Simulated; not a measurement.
A periodic structure is given below.

```cif
data_structure
_symmetry_space_group_name_H-M 'P 1'
_symmetry_Int_Tables_number 1
_cell_length_a 2.5129
_cell_length_b 2.5129
_cell_length_c 25.6683
_cell_angle_alpha 90.000
_cell_angle_beta 90.000
_cell_angle_gamma 120.000
_cell_volume 140.37
loop_
_atom_site_label
_atom_site_type_symbol
_atom_site_fract_x
_atom_site_fract_y
_atom_site_fract_z
_atom_site_occupancy
C1 C 0.33333 0.66667 0.34055 1
C2 C 0.00000 0.00000 0.36054 1
C3 C 0.00000 0.00000 0.42049 1
C4 C 0.66667 0.33333 0.44047 1
C5 C 0.66660 0.33321 0.50060 1
C6 C 0.33324 0.66647 0.52050 1
C7 C 0.33315 0.66630 0.58060 1
C8 C 0.99981 0.99963 0.60099 1
C9 C 0.99992 0.99983 0.65945 1
```

Question: Give a crystallographic description of this input.

Answer: The element is carbon. The cell holds nine atoms. Taking every contact within bonding distance, one finds C 1 to 4 (mean 3.6). The contacts within bonding distance build C layers parallel to (001).

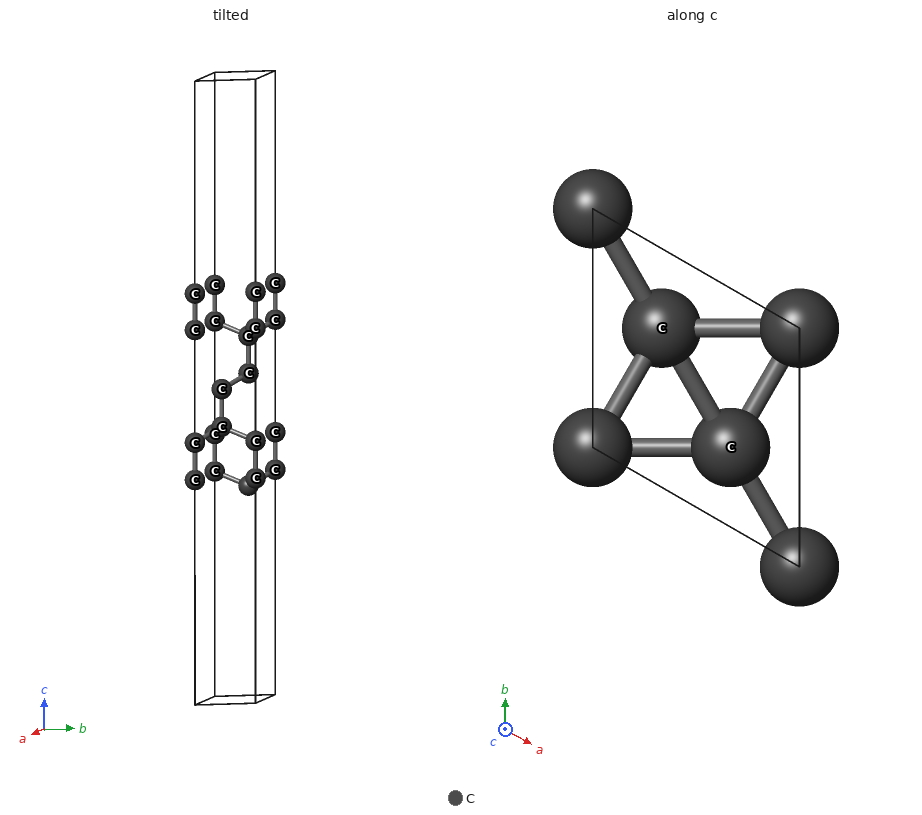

An orthographic ball-and-stick view of the structure, slightly off an axis and along the c axis. The simulation cell is drawn as a box.

Starting structure: a structure based on an entry of the Crystallography Open Database, from which, or from its relaxed cell, a slab was cut and an adsorbate added. The atoms were relaxed in a fixed cell with DFT PBEsol, scalar-relativistic, plane waves, PAW, but for four held in place.

Some atoms or directions were held in place while the rest relaxed, and force components of up to 3.7 eV/Å remain.

The PBEsol relaxation behind this (9 atoms in its input) needed 12 min (wall time) on 2 threads of Intel Xeon Platinum 8375C (Ice Lake), with a peak memory of 0.59 GiB. Command: `dft run input.yaml --threads 2 --pin off --max-ram 5120MiB --backend cpu --events-out ev --progress --plain --runs-dir out`. The host was shared, so the time is rough. The program was a development build.
